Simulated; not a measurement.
# AlGaN2 (P-4m2): reference runs

Reference runs on AlGaN2: the cell as given and a disturbed copy.

Everything below comes from runs of the program. Logs are shortened: lines on timing, memory, paths and dates and some standing lists are left out, and cuts for length are marked.

### Step 1. The structure

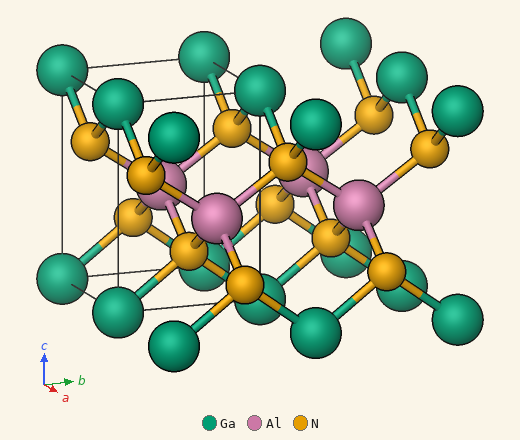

The structure, seen slightly off an axis (gallium teal, aluminium pink, nitrogen amber).

The cell comes from a database or a generator and needn't be the stable form of this composition.

### Step 2. Single point, PBE

Input file input.yaml:

```yaml
crystal:
  lattice:
    - [3.1408770487, 0.0, 0.0]
    - [0.0, 3.1408770487, 0.0]
    - [0.0, 0.0, 4.42383794]
  atoms:
    - { symbol: Ga, position: [0.0, 0.0, 0.0] }
    - { symbol: Al, position: [0.5, 0.5, 0.5] }
    - { symbol: "N", position: [0.0, 0.5, 0.26173519] }
    - { symbol: "N", position: [0.5, 0.0, 0.73826481] }
hamiltonian:
  xc: pbe
  pseudopotentials: { kind: paw }
kpoints:
  mp_grid: { grid: [9, 9, 6] }
scf:
  occupations: { method: fermi_dirac, width: 0.05 }
output:
  forces: true
  stress: true
  eigenvalues: true
```

Potentials or basis: built-in PAW.

The run is started by

```sh
> dft run input.yaml --threads 2 --pin off --max-ram 5120MiB --backend cpu --events-out ev --progress --plain --runs-dir out
```

The log of the run:

```text
Warning: RAYON_NUM_THREADS=2 ignored (pool sized by the plan → 2); use --threads N
Engine: dft, aarch64-unknown-linux-gnu
Pseudopotentials: kind: paw
Pseudopotential: Ga, paw, valence charge 13, recommended cutoff 420 eV (normal), Ga.paw
Pseudopotential: Al, paw, valence charge 3, recommended cutoff 420 eV (normal), Al.paw
Pseudopotential: N, paw, valence charge 5, recommended cutoff 420 eV (normal), N.paw
Functional definition: PBE
  parameter kappa = 0.804
  parameter beta = 0.06672455060314922
  exchange = pbe_x(kappa = kappa, mu = beta*pi^2/3)
  correlation = pbe_c(beta = beta)
Crystal: 4 atoms, lattice volume = 43.642 Å³
Basis set: ecut = 420 eV, 855 PW (Γ), exchange–correlation on 48×48×60 points (8 copies of the dense FFT grid, shifted against one another)
Bands: 17, of which v1, the nominal top of the filled ones, is band 13 counted from 1 (12 counted from 0)
Symmetry: 8 space group operations
Space group: P-4m2 (ITA 115), of the structure as read, at distance tolerance 3.5e-5 Å
k-points: 60 of 486 (time reversal used)
Non-local potential: Ga, projectors of the file, l = 0: 2, l = 1: 2, l = 2: 3, l = 3: 1
Non-local potential: Al, projectors of the file, l = 0: 2, l = 1: 2, l = 2: 1
Non-local potential: N, projectors of the file, l = 0: 2, l = 1: 2, l = 2: 1
PAW form: soft (Blöchl's): semilocal exchange-correlation on the pseudo side does not see the compensation charge
PAW one-centre angular grid: Ga, 590 points (default); XC on 64 Gauss nodes
PAW one-centre angular grid: Al, 110 points (default); XC on 64 Gauss nodes
PAW one-centre angular grid: N, 110 points (default); XC on 64 Gauss nodes
Initial density: superposition of atomic densities (neutral atoms: chi_scale 0, normalization atom), corrected by the library's trained network
Initial wavefunctions: pseudopotential atomic-orbital guess
Functional: x = pbe(κ = 0.804, μ = 0.2195149727645171), c = pbe(β = 0.06672455060314922)
SCF iter   1: F=—  HF=-5092.092107 eV  |F-HF|=—  |Δ(HF+E_count)|=         —  Δρ=1.03e-3  dr2=3.79e-4  ethr=1.77e-3  ⟨swp⟩=5.5  Hψ=5054  notcnv=0
preconditioner: auto → none  [insulator: Δε(μ)=2.833 eV  Ē_g=15.662 eV  σ=0.050 eV  W_gap=1.00  n_scr=14 (ndim 8)  ℏωp=28.7 eV  f_vac=0.000  D(μ)=0.00/eV (n_scr^D=0)  ε∞_Penn≈4.3]
SCF iter   2: F=—  HF=-5092.092519 eV  |F-HF|=—  |Δ(HF+E_count)|=   4.12e-4  Δρ=5.23e-4  dr2=4.02e-5  ethr=1.46e-6  ⟨swp⟩=2.0  Hψ=2271  notcnv=0
SCF iter   3: F=—  HF=-5092.092574 eV  |F-HF|=—  |Δ(HF+E_count)|=   5.48e-5  Δρ=1.62e-4  dr2=4.09e-6  ethr=1.55e-7  ⟨swp⟩=2.0  Hψ=1652  notcnv=0
SCF iter   4: F=—  HF=-5092.092587 eV  |F-HF|=—  |Δ(HF+E_count)|=   1.33e-5  Δρ=4.74e-5  dr2=2.81e-7  ethr=1.57e-8  ⟨swp⟩=2.0  Hψ=1800  notcnv=0
iter 5 did not close the SCF: its close was put off for the readings that it lacked (scf_convergence_deferred on its scf_iter line)
SCF iter   5: F=-5092.092588 eV  HF=-5092.092588 eV  |F-HF|=1.15e-7  |Δ(HF+E_count)|=   8.31e-7  Δρ=1.77e-5  dr2=3.98e-8  ethr=1.08e-9  ⟨swp⟩=2.0  Hψ=1800  notcnv=0
SCF iter   6: F=-5092.092588 eV  HF=-5092.092588 eV  |F-HF|=3.14e-9  |Δ(HF+E_count)|=   1.24e-7  Δρ=2.95e-6  dr2=1.36e-9  ethr=1.53e-10  ⟨swp⟩=1.9  Hψ=3240  notcnv=0
SCF 1 converged in 6 iterations: F = -5092.092588 eV  dr2 = 1.36e-9
SCF converged after 6 iterations
Free energy (F): -5092.092588 eV
Harris-Foulkes:  -5092.092588 eV  (|F-HF|=3.14e-9)
Internal energy: -5092.092588 eV  (E = F + TS)
E sigma→0 (E₀):  -5092.092588 eV
Fermi energy:    9.878433 eV
--- Per-component energies (eV) ---
  E_band       = 1.705452
  E_kinetic    = 406.686621
  E_local      = -2465.613609  (includes V_loc(G=0)·N_el)
  E_nonlocal   = 529.869690
  E_hartree    = 1116.740307
  E_xc         = -230.682966
  E_vxc        = -242.167128  (∫ρ·V_xc dr)
  E_paw        = -2715.483037  (= ΣΔE_a)
  E_vpaw       = -460.550264  (= ΣTr[D̂ρ^β])
  E_aug_tail   = 0.000128  (compensation charges beyond the density's cutoff)
  E_ewald      = -1733.609721
  E_smearing   = -0.000000  (= −TS)
  E_closure    = -0.000000  (closes the sum)
  Σ components = -5092.092588   (vs F -5092.092588, Δ=0.00e0)
--- Forces (eV/Å), atoms counted from 1 ---
  atom   1  Ga    -0.00000000     0.00000000     0.00000000
  atom   2  Al    -0.00000000     0.00000000     0.00000000
  atom   3  N      0.00000000     0.00000000    -0.00126101
  atom   4  N      0.00000000     0.00000000     0.00126101
  max |Σ_I F_I| component: 4.16e-17 eV/Å
--- Stress (GPa, compression-positive) ---
        5.079051       0.000000       0.000000
        0.000000       5.079051       0.000000
       -0.000000       0.000000       5.037489
  P = ⅓ Tr σ = 5.0652 GPa (50.652 kbar)
--- Band table (eV; the first three rows and the last of 60) ---
  k-point 0: bands = ["-7.0787", "-5.6696", "-4.6041", "-4.6041", "-4.5575", "-4.4067", "-3.2956", "2.8915", "6.0954", "6.0954", "8.1802", "8.4155", "8.4155", "11.2509", "12.0137", "16.0606", "19.6980"]
  k-point 1: bands = ["-6.9615", "-5.7008", "-4.6059", "-4.6059", "-4.5542", "-4.4066", "-3.5422", "3.2172", "6.2166", "6.2166", "7.6039", "8.2368", "8.2368", "11.8110", "12.4319", "16.2043", "19.2156"]
  k-point 2: bands = ["-6.6487", "-5.8236", "-4.6096", "-4.6096", "-4.5411", "-4.4065", "-4.0254", "3.9765", "6.5478", "6.5478", "6.5604", "7.7948", "7.7948", "12.8982", "13.3383", "16.4914", "18.0841"]
  k-point 59: bands = ["-5.6918", "-5.6710", "-4.5986", "-4.4609", "-4.4275", "-3.0995", "-3.0587", "3.1921", "3.9128", "4.4109", "4.8553", "5.6096", "5.7910", "14.6729", "14.6886", "17.0501", "18.8368"]
```

It took 2.3 s on 2 threads of Arm Neoverse V1, shared host; peak memory 0.34 GiB.

Results:

```yaml
Free_energy: -5092.0926 eV
Pressure: 5.1 GPa
Band_gap_on_the_k_mesh: 2.84 eV, direct
```

Caveat: odd divisions of the mesh miss points on the zone boundary, where band edges often lie, so the gap on the mesh can be too wide; the pressure holds a Pulay correction of +0.5 GPa for the finite cutoff.

### Step 3. Single point, PBE (atoms moved at random, drawn with an rms of 0.05 Å)

Input file input.yaml:

```yaml
crystal:
  lattice:
    - [3.1408770487, 0.0, 0.0]
    - [0.0, 3.1408770487, 0.0]
    - [0.0, 0.0, 4.42383794]
  atoms:
    - { symbol: Ga, position: [0.012298, 0.00316, -0.00821] }
    - { symbol: Al, position: [0.508036, 0.496808, 0.497239] }
    - { symbol: "N", position: [0.003756, 0.507402, 0.273813] }
    - { symbol: "N", position: [0.496424, -0.006597, 0.734753] }
hamiltonian:
  xc: pbe
  pseudopotentials: { kind: paw }
kpoints:
  mp_grid: { grid: [9, 9, 6] }
scf:
  occupations: { method: fermi_dirac, width: 0.05 }
output:
  forces: true
  stress: true
  eigenvalues: true
  write_density: true
  write_potential: true
  elf: true
  volumetric_format: npy
```

Potentials or basis: built-in PAW.

The run is started by

```sh
> dft run input.yaml --threads 2 --pin off --max-ram 5120MiB --backend cpu --events-out ev --progress --plain --runs-dir out
```

The log of the run:

```text
Warning: RAYON_NUM_THREADS=2 ignored (pool sized by the plan → 2); use --threads N
Engine: dft, aarch64-unknown-linux-gnu
Pseudopotentials: kind: paw
Pseudopotential: Ga, paw, valence charge 13, recommended cutoff 420 eV (normal), Ga.paw
Pseudopotential: Al, paw, valence charge 3, recommended cutoff 420 eV (normal), Al.paw
Pseudopotential: N, paw, valence charge 5, recommended cutoff 420 eV (normal), N.paw
Functional definition: PBE
  parameter kappa = 0.804
  parameter beta = 0.06672455060314922
  exchange = pbe_x(kappa = kappa, mu = beta*pi^2/3)
  correlation = pbe_c(beta = beta)
Crystal: 4 atoms, lattice volume = 43.642 Å³
Basis set: ecut = 420 eV, 855 PW (Γ), exchange–correlation on 48×48×60 points (8 copies of the dense FFT grid, shifted against one another)
Bands: 17, of which v1, the nominal top of the filled ones, is band 13 counted from 1 (12 counted from 0)
Symmetry: 1 space group operations
Space group: P1 (ITA 1), of the structure as read, at distance tolerance 3.5e-5 Å
k-points: 244 of 486 (time reversal used)
Non-local potential: Ga, projectors of the file, l = 0: 2, l = 1: 2, l = 2: 3, l = 3: 1
Non-local potential: Al, projectors of the file, l = 0: 2, l = 1: 2, l = 2: 1
Non-local potential: N, projectors of the file, l = 0: 2, l = 1: 2, l = 2: 1
PAW form: soft (Blöchl's): semilocal exchange-correlation on the pseudo side does not see the compensation charge
PAW one-centre angular grid: Ga, 590 points (default); XC on 64 Gauss nodes
PAW one-centre angular grid: Al, 110 points (default); XC on 64 Gauss nodes
PAW one-centre angular grid: N, 110 points (default); XC on 64 Gauss nodes
Initial density: superposition of atomic densities (neutral atoms: chi_scale 0, normalization atom), corrected by the library's trained network
Initial wavefunctions: pseudopotential atomic-orbital guess
Functional: x = pbe(κ = 0.804, μ = 0.2195149727645171), c = pbe(β = 0.06672455060314922)
[... 14 lines left out ...]
E sigma→0 (E₀):  -5092.010788 eV
Fermi energy:    9.871908 eV
--- Per-component energies (eV) ---
  E_band       = 0.713699
  E_kinetic    = 406.847399
  E_local      = -2444.872889  (includes V_loc(G=0)·N_el)
  E_nonlocal   = 530.003144
  E_hartree    = 1105.793495
  E_xc         = -230.673463
  E_vxc        = -242.133199  (∫ρ·V_xc dr)
  E_paw        = -2715.601584  (= ΣΔE_a)
  E_vpaw       = -460.717552  (= ΣTr[D̂ρ^β])
  E_aug_tail   = 0.000111  (compensation charges beyond the density's cutoff)
  E_ewald      = -1743.507001
  E_smearing   = -0.000000  (= −TS)
  E_closure    = 0.000000  (closes the sum)
  Σ components = -5092.010788   (vs F -5092.010788, Δ=0.00e0)
--- Forces (eV/Å), atoms counted from 1 ---
  atom   1  Ga    -0.64346867     0.01656231     0.93456165
  atom   2  Al    -0.29659585    -0.05380559     0.24039425
  atom   3  N      0.22919590    -0.25461655    -1.38914093
  atom   4  N      0.71086722     0.29185717     0.21419111
  max |Σ_I F_I| component: 6.07e-6 eV/Å
--- Stress (GPa, compression-positive) ---
        9.036835      -0.029859      -2.250293
       -0.029861       3.028160       0.258869
       -2.250306       0.258855       4.872694
  P = ⅓ Tr σ = 5.6459 GPa (56.459 kbar)
--- Band table (eV; the first three rows and the last of 244) ---
  k-point 0: bands = ["-7.0953", "-5.6479", "-4.6902", "-4.6565", "-4.6325", "-4.5037", "-3.3839", "2.8489", "6.0278", "6.1071", "8.0039", "8.3209", "8.5134", "11.1758", "12.1570", "16.0609", "19.4808"]
  k-point 1: bands = ["-6.9812", "-5.6689", "-4.6917", "-4.6584", "-4.6302", "-4.5036", "-3.6350", "3.1644", "6.1496", "6.2248", "7.4946", "8.1245", "8.3353", "11.7030", "12.5658", "16.1990", "19.1513"]
  k-point 2: bands = ["-6.6862", "-5.7526", "-4.6937", "-4.6620", "-4.6210", "-4.5035", "-4.1343", "3.8902", "6.4581", "6.5273", "6.5647", "7.6727", "7.9089", "12.8062", "13.4179", "16.4417", "18.0032"]
  k-point 243: bands = ["-6.0743", "-5.5907", "-4.6602", "-4.5954", "-4.5890", "-4.0522", "-3.5162", "2.6030", "3.5186", "5.6950", "6.5155", "6.9914", "7.6434", "14.4886", "15.1341", "16.4051", "17.2329"]
```

rho_z.tsv:

```text
# z_ang	rho[e/angstrom^3]
# format = dft-planar-average/11
# lattice	3.140877049	0.000000000	0.000000000
# lattice	0.000000000	3.140877049	0.000000000
# lattice	0.000000000	0.000000000	4.423837940
# sites	4
# site	31	0.038626506	0.009925171	-0.036319709
# site	13	1.595678612	1.560412845	2.199704753
# site	7	0.011797134	1.593687296	1.211304338
# site	7	1.559206748	-0.020720366	3.250428198
0.000000	1.795962e0
0.147461	1.353136e0
0.294923	7.857323e-1
0.442384	4.780872e-1
0.589845	4.013985e-1
0.737306	4.345541e-1
[... 22 lines left out ...]
4.128915	1.068243e0
4.276377	1.634799e0
```

v_z.tsv:

```text
# z_ang	v_es[eV]	v_tot[eV]
# format = dft-planar-average/11
# xc	pbe
# density_cutoff_ev	1680
# datasets	Ga=:simpson_from_first_knot:soft	Al=:simpson_from_first_knot:soft	N=:simpson_from_first_knot:soft
# lattice	3.140877049	0.000000000	0.000000000
# lattice	0.000000000	3.140877049	0.000000000
# lattice	0.000000000	0.000000000	4.423837940
# sites	4
# site	31	0.038626506	0.009925171	-0.036319709
# site	13	1.595678612	1.560412845	2.199704753
# site	7	0.011797134	1.593687296	1.211304338
# site	7	1.559206748	-0.020720366	3.250428198
0.000000	4.072735e0	-6.743681e0
0.147461	4.298036e0	-6.444050e0
0.294923	4.763045e0	-5.902753e0
0.442384	5.397404e0	-5.220356e0
0.589845	5.746366e0	-4.919343e0
0.737306	5.517698e0	-5.332686e0
[... 22 lines left out ...]
4.128915	4.340381e0	-6.600970e0
4.276377	4.092851e0	-6.788754e0
```

It took 11 s on 2 threads of Arm Neoverse V1, shared host; peak memory 0.48 GiB.

Results:

```
Free energy            : -5092.0108 eV
Pressure               : 5.6 GPa
Largest force          : 1.431 eV/Å
Band gap on the k mesh : 2.66 eV, direct
```

Forces on the atoms (eV/Å):
```
Ga  -0.643  0.017  0.935
Al  -0.297 -0.054  0.240
N    0.229 -0.255 -1.389
N    0.711  0.292  0.214
```

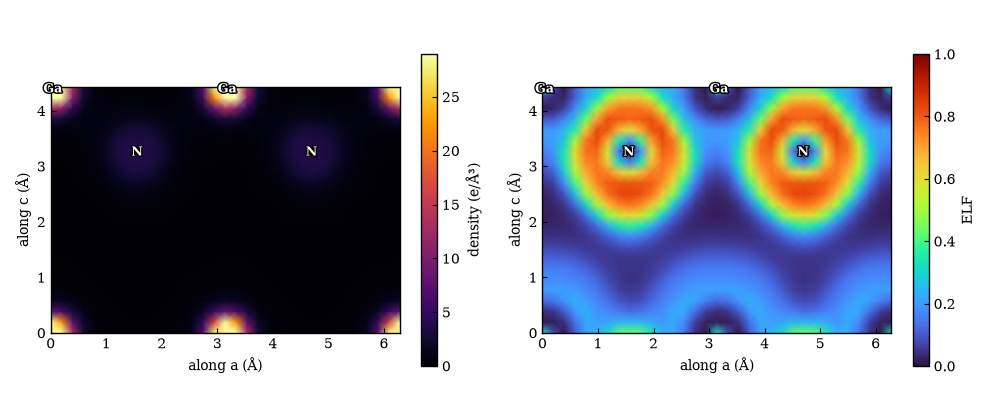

Density (left) and ELF (right) in the ac plane at y = 0.003 (fractional), which holds Ga and N. Only atoms in the plane are labelled; the density scale stops at 28.98 e/Å³. Both are smooth PAW fields of the valence electrons: close to the nuclei they are not physical.

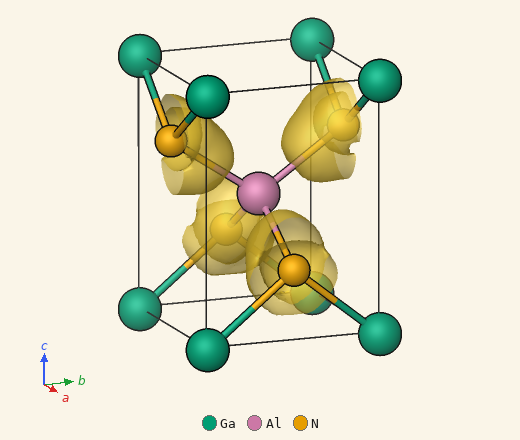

Surface of ELF = 0.77, just under the lower of the main maxima, in one cell; it is cut at the cell's faces.

ELF peaks at 0.90 on the N–Al line, 0.8 Å from N; 0.83 in the shell around N, 0.7 Å from N.

Caveat: odd divisions of the mesh miss points on the zone boundary, where band edges often lie, so the gap on the mesh can be too wide; the pressure holds a Pulay correction of +0.5 GPa for the finite cutoff.
